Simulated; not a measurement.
MnSi₇C₈: geometry relaxation (part 3 of 3)

MnSi₇C₈ (defect cell, 16 atoms in the cell); DFT PBE, scalar-relativistic, plane waves, PAW, spin-polarised; cutoff 420 eV, 4×4×4 k-mesh, Gaussian smearing of 0.01 eV, collinear spins. The structure derives from a Materials Project entry. It belongs to a series of runs on one base structure; here: Mn on a Si site (d), charge +0, atoms relaxed at the host's cell.

Geometry of the input (Å; fractional positions):
```
0.0000  4.3797  -4.3797
4.3797  4.3797  0.0000
4.3797  0.0000  -4.3797
Mn 0.3750  0.3750  0.3750
Si 0.3750  0.8750  0.3750
Si 0.8750  0.3750  0.3750
Si 0.8750  0.8750  0.3750
Si 0.3750  0.3750  0.8750
Si 0.3750  0.8750  0.8750
Si 0.8750  0.3750  0.8750
Si 0.8750  0.8750  0.8750
C  0.5000  0.5000  -0.0000
C  0.5000  0.0000  -0.0000
C  1.0000  0.5000  -0.0000
C  1.0000  0.0000  -0.0000
C  0.5000  0.5000  0.5000
C  0.5000  0.0000  0.5000
C  1.0000  0.5000  0.5000
C  1.0000  0.0000  0.5000
```

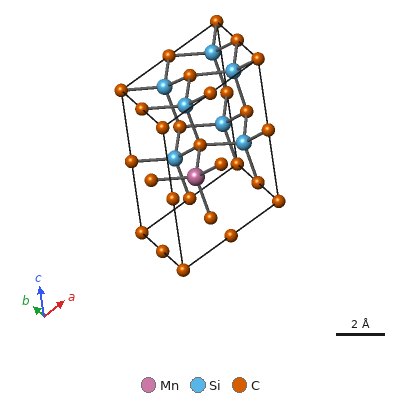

Fig. 1: The geometry at step 3 of the log (ball-and-stick view of the cell of the calculation, seen slightly off an axis).

Output, continued
```
--- Relaxed structure (5 steps of the walk, 5 accepted, 0 SCFs on fresh bases) ---
  F+E_penalty+E_count = -10357.61870810 eV   max|allowed force component| = 4.453e-4 eV/Å
  atoms:
    - { symbol: Mn, position: [0.37500000000000006, 0.37500000000000006, 0.37500000000000006] }
    - { symbol: Si, position: [0.3736181584251283, 0.8763818415748719, 0.3736181584251283] }
    - { symbol: Si, position: [0.8763818415748719, 0.37361815842512824, 0.3736181584251283] }
    - { symbol: Si, position: [0.876381841574872, 0.876381841574872, 0.37361815842512824] }
    - { symbol: Si, position: [0.3736181584251283, 0.37361815842512824, 0.8763818415748719] }
    - { symbol: Si, position: [0.37361815842512824, 0.876381841574872, 0.876381841574872] }
    - { symbol: Si, position: [0.876381841574872, 0.37361815842512824, 0.876381841574872] }
    - { symbol: Si, position: [0.8750000000000001, 0.8750000000000001, 0.8750000000000001] }
    - { symbol: C, position: [0.5031094183389787, 0.5031094183389787, -0.009328255016935877] }
    - { symbol: C, position: [0.5003491789043064, -0.00011639296810211919, -0.00011639296810211919] }
    - { symbol: C, position: [0.9998836070318979, 0.5003491789043064, -0.00011639296810200817] }
    - { symbol: C, position: [0.9998836070318982, -0.00011639296810211919, -0.00011639296810211919] }
    - { symbol: C, position: [0.5031094183389787, 0.5031094183389787, 0.5031094183389787] }
    - { symbol: C, position: [0.5031094183389787, -0.009328255016935849, 0.5031094183389787] }
    - { symbol: C, position: [0.9906717449830641, 0.5031094183389786, 0.5031094183389787] }
    - { symbol: C, position: [0.999883607031898, -0.00011639296810206368, 0.5003491789043063] }
--- Löwdin populations: 16 sites ---
  site symbol       q [e]    m [muB]
     0     Mn     14.0054     2.8557
     1     Si      2.9743     0.0425
     2     Si      2.9743     0.0425
     3     Si      2.9743     0.0425
     4     Si      2.9743     0.0425
     5     Si      2.9743     0.0425
     6     Si      2.9743     0.0425
     7     Si      2.9409     0.0031
     8      C      4.9140    -0.0516
     9      C      4.9731     0.0044
    10      C      4.9731     0.0044
    11      C      4.9731     0.0044
    12      C      4.9140    -0.0516
    13      C      4.9140    -0.0516
    14      C      4.9140    -0.0516
    15      C      4.9731     0.0044
  spilling = 0.008798 (of n_electrons = 75.000000)
```

File populations.tsv
```
# site	symbol	l	j	q_up	q_dn
# orbitals = lowdin
# n_electrons = 75.000000
# spilling = 0.008798
0	Mn	0_3S	-	0.998364	0.998491
0	Mn	0_4S	-	0.234780	0.205707
0	Mn	1_3P	-	2.991326	2.990925
0	Mn	2_3D	-	4.206077	1.379761
1	Si	0_3S	-	0.462043	0.451587
1	Si	1_3P	-	1.046338	1.014297
2	Si	0_3S	-	0.462043	0.451587
2	Si	1_3P	-	1.046338	1.014297
3	Si	0_3S	-	0.462043	0.451587
3	Si	1_3P	-	1.046338	1.014297
4	Si	0_3S	-	0.462043	0.451587
4	Si	1_3P	-	1.046338	1.014297
5	Si	0_3S	-	0.462043	0.451587
5	Si	1_3P	-	1.046338	1.014297
6	Si	0_3S	-	0.462043	0.451587
6	Si	1_3P	-	1.046338	1.014297
7	Si	0_3S	-	0.457307	0.455383
7	Si	1_3P	-	1.014697	1.013514
8	C	0_2S	-	0.622456	0.613184
8	C	1_2P	-	1.808710	1.869609
9	C	0_2S	-	0.582520	0.581472
9	C	1_2P	-	1.906214	1.902888
10	C	0_2S	-	0.582520	0.581472
10	C	1_2P	-	1.906214	1.902888
11	C	0_2S	-	0.582520	0.581472
11	C	1_2P	-	1.906214	1.902888
12	C	0_2S	-	0.622456	0.613184
12	C	1_2P	-	1.808710	1.869609
13	C	0_2S	-	0.622456	0.613184
13	C	1_2P	-	1.808710	1.869609
14	C	0_2S	-	0.622456	0.613184
14	C	1_2P	-	1.808710	1.869609
15	C	0_2S	-	0.582520	0.581472
15	C	1_2P	-	1.906214	1.902888
```

Trajectory as extended XYZ (Å, eV, eV/Å), 5 frames, from step=1 to step=5
```
16
Lattice="0.0000 4.3797 -4.3797 4.3797 4.3797 0.0000 4.3797 0.0000 -4.3797" Properties=species:S:1:pos:R:3:forces:R:3 step=1 energy=-10357.49830
Mn    3.2848    3.2848   -3.2848    0.0000   0.0000   0.0000
Si    5.4747    5.4747   -3.2848    0.0000   0.0000   0.4259
Si    3.2848    5.4747   -5.4747   -0.4259   0.0000   0.0000
Si    5.4747    7.6645   -5.4747    0.0000   0.4259   0.0000
Si    5.4747    3.2848   -5.4747    0.0000  -0.4259   0.0000
Si    7.6645    5.4747   -5.4747    0.4259   0.0000   0.0000
Si    5.4747    5.4747   -7.6645    0.0000   0.0000  -0.4259
Si    7.6645    7.6645   -7.6645    0.0000   0.0000   0.0000
C     2.1899    4.3797   -2.1899   -0.6527   0.6527   0.6527
C     0.0000    2.1899   -2.1899   -0.0357   0.0357  -0.0357
C     2.1899    6.5696   -4.3797    0.0357   0.0357   0.0357
C     0.0000    4.3797   -4.3797   -0.0357  -0.0357   0.0357
C     4.3797    4.3797   -4.3797    0.6527   0.6527  -0.6527
C     2.1899    2.1899   -4.3797   -0.6527  -0.6527  -0.6527
C     4.3797    6.5696   -6.5696    0.6527  -0.6527   0.6527
C     2.1899    4.3797   -6.5696    0.0357  -0.0357  -0.0357
16
Lattice="0.0000 4.3797 -4.3797 4.3797 4.3797 0.0000 4.3797 0.0000 -4.3797" Properties=species:S:1:pos:R:3:forces:R:3 step=2 energy=-10357.59522
Mn    3.2848    3.2848   -3.2848    0.0000   0.0000   0.0000
Si    5.4747    5.4747   -3.2729    0.0000   0.0000   0.0055
Si    3.2729    5.4747   -5.4747   -0.0055   0.0000   0.0000
Si    5.4747    7.6764   -5.4747    0.0000   0.0055   0.0000
Si    5.4747    3.2729   -5.4747    0.0000  -0.0055   0.0000
Si    7.6764    5.4747   -5.4747    0.0055   0.0000   0.0000
Si    5.4747    5.4747   -7.6764    0.0000   0.0000  -0.0055
Si    7.6645    7.6645   -7.6645    0.0000   0.0000   0.0000
C     2.1756    4.3940   -2.1756   -0.3012   0.3012   0.3012
C    -0.0022    2.1921   -2.1921    0.0327  -0.0327   0.0327
C     2.1921    6.5718   -4.3775   -0.0327  -0.0327  -0.0327
C    -0.0022    4.3775   -4.3775    0.0327   0.0327  -0.0327
C     4.3940    4.3940   -4.3940    0.3012   0.3012  -0.3012
C     2.1756    2.1756   -4.3940   -0.3012  -0.3012  -0.3012
C     4.3940    6.5553   -6.5553    0.3012  -0.3012   0.3012
C     2.1921    4.3775   -6.5718   -0.0327   0.0327   0.0327
16
Lattice="0.0000 4.3797 -4.3797 4.3797 4.3797 0.0000 4.3797 0.0000 -4.3797" Properties=species:S:1:pos:R:3:forces:R:3 step=3 energy=-10357.61788
Mn    3.2848    3.2848   -3.2848    0.0000   0.0000   0.0000
Si    5.4747    5.4747   -3.2707    0.0000   0.0000  -0.0729
Si    3.2707    5.4747   -5.4747    0.0729   0.0000   0.0000
Si    5.4747    7.6787   -5.4747    0.0000  -0.0729   0.0000
Si    5.4747    3.2707   -5.4747    0.0000   0.0729   0.0000
Si    7.6787    5.4747   -5.4747   -0.0729   0.0000   0.0000
Si    5.4747    5.4747   -7.6787    0.0000   0.0000   0.0729
Si    7.6645    7.6645   -7.6645    0.0000   0.0000   0.0000
C     2.1642    4.4054   -2.1642   -0.0358   0.0358   0.0358
C    -0.0015    2.1914   -2.1914    0.0140  -0.0140   0.0140
C     2.1914    6.5711   -4.3782   -0.0140  -0.0140  -0.0140
C    -0.0015    4.3782   -4.3782    0.0140   0.0140  -0.0140
C     4.4054    4.4054   -4.4054    0.0358   0.0358  -0.0358
C     2.1642    2.1642   -4.4054   -0.0358  -0.0358  -0.0358
C     4.4054    6.5439   -6.5439    0.0358  -0.0358   0.0358
C     2.1914    4.3782   -6.5711   -0.0140   0.0140   0.0140
16
Lattice="0.0000 4.3797 -4.3797 4.3797 4.3797 0.0000 4.3797 0.0000 -4.3797" Properties=species:S:1:pos:R:3:forces:R:3 step=4 energy=-10357.61864
Mn    3.2848    3.2848   -3.2848    0.0000   0.0000   0.0000
Si    5.4747    5.4747   -3.2734    0.0000   0.0000   0.0261
Si    3.2734    5.4747   -5.4747   -0.0261   0.0000   0.0000
Si    5.4747    7.6759   -5.4747    0.0000   0.0261   0.0000
Si    5.4747    3.2734   -5.4747    0.0000  -0.0261   0.0000
Si    7.6759    5.4747   -5.4747    0.0261   0.0000   0.0000
Si    5.4747    5.4747   -7.6759    0.0000   0.0000  -0.0261
Si    7.6645    7.6645   -7.6645    0.0000   0.0000   0.0000
C     2.1627    4.4069   -2.1627   -0.0020   0.0020   0.0020
C    -0.0008    2.1906   -2.1906   -0.0079   0.0079  -0.0079
C     2.1906    6.5704   -4.3790    0.0079   0.0079   0.0079
C    -0.0008    4.3790   -4.3790   -0.0079  -0.0079   0.0079
C     4.4069    4.4069   -4.4069    0.0020   0.0020  -0.0020
C     2.1627    2.1627   -4.4069   -0.0020  -0.0020  -0.0020
C     4.4069    6.5424   -6.5424    0.0020  -0.0020   0.0020
C     2.1906    4.3790   -6.5704    0.0079  -0.0079  -0.0079
16
Lattice="0.0000 4.3797 -4.3797 4.3797 4.3797 0.0000 4.3797 0.0000 -4.3797" Properties=species:S:1:pos:R:3:forces:R:3 step=5 energy=-10357.61871
Mn    3.2848    3.2848   -3.2848    0.0000   0.0000   0.0000
Si    5.4747    5.4747   -3.2727    0.0000   0.0000  -0.0001
Si    3.2727    5.4747   -5.4747    0.0001   0.0000   0.0000
Si    5.4747    7.6766   -5.4747    0.0000  -0.0001   0.0000
Si    5.4747    3.2727   -5.4747    0.0000   0.0001   0.0000
Si    7.6766    5.4747   -5.4747   -0.0001   0.0000   0.0000
Si    5.4747    5.4747   -7.6766    0.0000   0.0000   0.0001
Si    7.6645    7.6645   -7.6645    0.0000   0.0000   0.0000
C     2.1626    4.4070   -2.1626   -0.0002   0.0002   0.0002
C    -0.0010    2.1909   -2.1909   -0.0004   0.0004  -0.0004
C     2.1909    6.5706   -4.3787    0.0004   0.0004   0.0004
C    -0.0010    4.3787   -4.3787   -0.0004  -0.0004   0.0004
C     4.4070    4.4070   -4.4070    0.0002   0.0002  -0.0002
C     2.1626    2.1626   -4.4070   -0.0002  -0.0002  -0.0002
C     4.4070    6.5424   -6.5424    0.0002  -0.0002   0.0002
C     2.1909    4.3787   -6.5706    0.0004  -0.0004  -0.0004
```

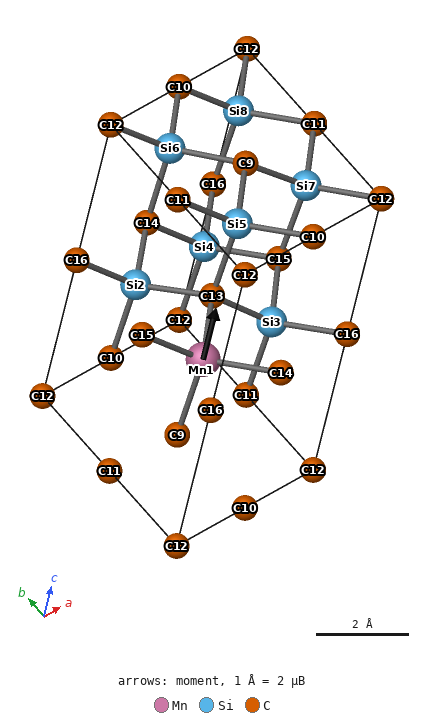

Fig. 2: Magnetic moments of the sites as black arrows (ball-and-stick view of the cell of the calculation, seen at an oblique angle; atoms are numbered from 1 in the order of the input); small moments hardly show. The run is collinear, so the axis drawn is arbitrary. Site moments: Mn1 (2.38 μB). They are counted near the atoms and needn't add up to the moment of the cell.

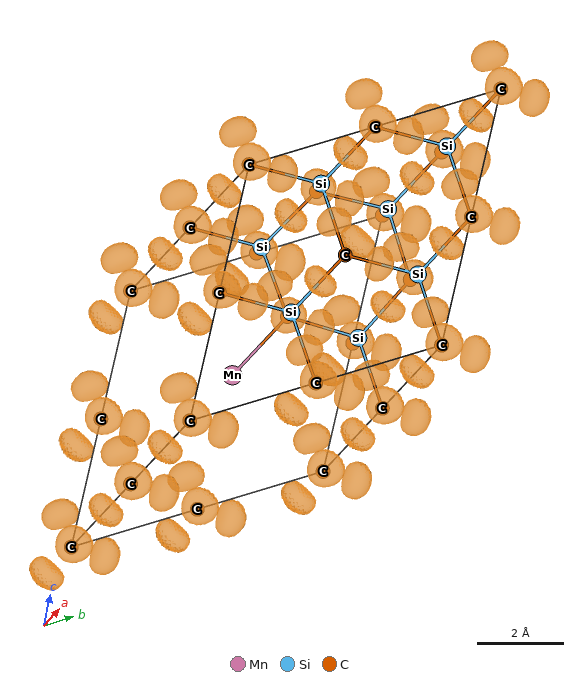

Fig. 3: Isosurface of the ELF at 0.85 (orange), seen at an oblique angle. Core shells and regions of very low density are left out. Sticks mark near contacts. The outline is the calculation cell. Values along some short contacts: Si–C (1.89 Å): the ELF peaks at about 0.90 between the atoms, as expected for localised, shared-pair bonding. Mn–C (1.94 Å): the ELF is about 0.45 at the midpoint. In a PAW calculation such maps are meaningful between the atoms, not at the nuclei.

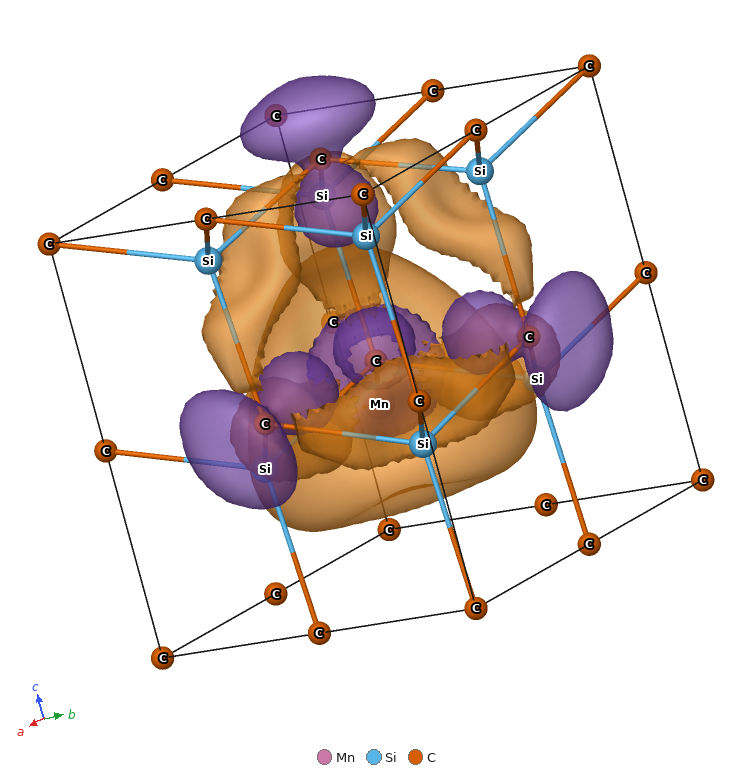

Fig. 4: Isosurfaces of the spin density (up minus down) at +0.01 (orange) and −0.01 e/Å³ (purple), seen slightly off an axis. Sticks mark near contacts. The outline is the calculation cell. The largest spin moments sit on Mn: +2.4 μB in one cell of 16 atoms: a single local moment. The cell of the calculation (16 atoms) carries 3.0 μB net.

The PBE relaxation behind this (16 atoms in its input) needed 20 s of wall time on 4 threads of Arm Neoverse V2, with a peak memory of 0.61 GiB. Launch command: `dft run input.yaml --threads 4 --pin off --max-ram 8192MiB --backend cpu --events-out ev --progress --plain --runs-dir out`. The machine was shared, so the time is rough. The program was a development build.
